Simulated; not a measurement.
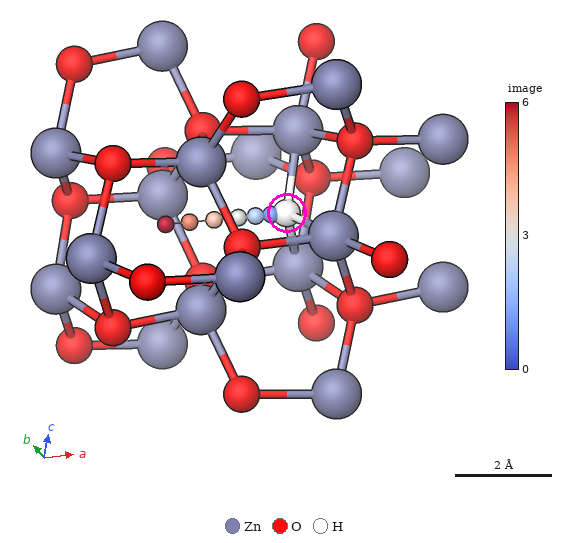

A search for the minimum-energy path of a defect cell of composition Zn$_{6}$HO$_{6}$ (cell charge −1) (13 atoms in the cell) by the nudged elastic band. Images are numbered from 0 (start) to 6 (end). The start is drawn whole; smaller spheres mark the moving atoms (H) in the later images, joined by lines and coloured by the number of the image. Style: ball-and-stick. Shown: the atoms within 4.9 Å of the middle of the path, slightly off an axis. The moving atom is ringed, with any periodic copies. Bonds to atoms that aren't drawn are left out.

Theory: DFT PBE, scalar-relativistic, plane waves, PAW.

The input:
```yaml
crystal:
  lattice:
    - [0.0, 0.0, -5.2932332271]
    - [1.0e-10, 5.6800714933, 0.0]
    - [4.9190862085, -2.8400357467, 0.0]
  atoms:
    - { symbol: Zn, position: [0.5004096162, 0.3054900222, 0.305484997] }
    - { symbol: Zn, position: [0.5004096404, 0.6945099921, -5.0085e-06] }
    - { symbol: Zn, position: [0.5004050388, 1.78e-08, 0.6945056435] }
    - { symbol: Zn, position: [0.9983861214, 0.33180117, 1.18343e-05] }
    - { symbol: Zn, position: [0.9983861396, 0.6681987325, 0.6682106785] }
    - { symbol: Zn, position: [0.998382386, -1.09e-07, 0.3318089899] }
    - { symbol: O, position: [0.1134987196, 0.3379162837, 0.3379206936] }
    - { symbol: O, position: [0.1134987393, 0.662083602, 4.3885e-06] }
    - { symbol: O, position: [0.113493092, -1.78e-08, 0.6620956717] }
    - { symbol: O, position: [0.6288751345, 0.3686306754, -4.3885e-06] }
    - { symbol: O, position: [0.628875156, 0.6313693566, 0.6313649282] }
    - { symbol: O, position: [0.6288832504, 3.63e-08, 0.3686225197] }
    - { symbol: H, position: [0.4053263114, -3.37e-08, -6.7728e-06] }
total_charge: -1
basis:
  ecutwfc: 420
  xc_grid: 2
kpoints:
  mp_grid: { grid: [3, 3, 3], shift: [0.0, 0.0, 0.0] }
hamiltonian:
  xc: pbe
scf:
  occupations: { method: gaussian, width: 0.02 }
output:
  forces: true
neb:
  images: 5
  f_tol: 0.05
  max_iterations: 70
  order_check: false
  final_atoms:
    - { symbol: Zn, position: [0.498382386, 0.3318089899, 0.3318090988] }
    - { symbol: Zn, position: [0.4983861396, 0.6682106785, 1.1946e-05] }
    - { symbol: Zn, position: [0.4983861214, 1.18343e-05, 0.6682106643] }
    - { symbol: Zn, position: [1.0004096162, 0.305484997, -5.0252e-06] }
    - { symbol: Zn, position: [1.0004050388, 0.6945056435, 0.6945056257] }
    - { symbol: Zn, position: [1.0004096404, -5.0085e-06, 0.3054849993] }
    - { symbol: O, position: [0.1288832504, 0.3686225197, 0.3686224833] }
    - { symbol: O, position: [0.128875156, 0.6313649282, -4.4284e-06] }
    - { symbol: O, position: [0.1288751345, -4.3885e-06, 0.6313649361] }
    - { symbol: O, position: [0.6134987196, 0.3379206936, 4.4099e-06] }
    - { symbol: O, position: [0.613493092, 0.6620956717, 0.6620956896] }
    - { symbol: O, position: [0.6134987393, 4.3885e-06, 0.3379207865] }
    - { symbol: H, position: [-0.0946736886, -6.7728e-06, -6.7391e-06] }
```

Command:
```bash
dft run input.yaml --threads 4 --pin off --max-ram 10240MiB --backend cpu --events-out ev --progress --plain --runs-dir out
```

### What moves, how far, and at what cost in energy?

The H atom travels furthest, 2.65 Å from end to end, along −a, on a straight line. At the highest image its nearest neighbour (Zn) is 1.99 Å away, against 1.81 Å at the start, and the surrounding atoms stand up to 0.16 Å off the mean of their end positions. The two ends have the same energy, and the highest point, image 3, lies 0.42 eV above the start. The band converged in 6 iterations, with a climbing image at the top.

Limits of the set-up: the periodic images lie only 5.3 Å apart, so the values are limited by the cell's size; the cell is charged, on a uniform background, and energies carry no finite-size correction.

Timing: a run of the PBE path search behind this (13 atoms in its input) took 3.5 min of wall time on 4 threads of Arm Neoverse V2, with a peak memory of 1.1 GiB. The host was shared, and the program was a development build.
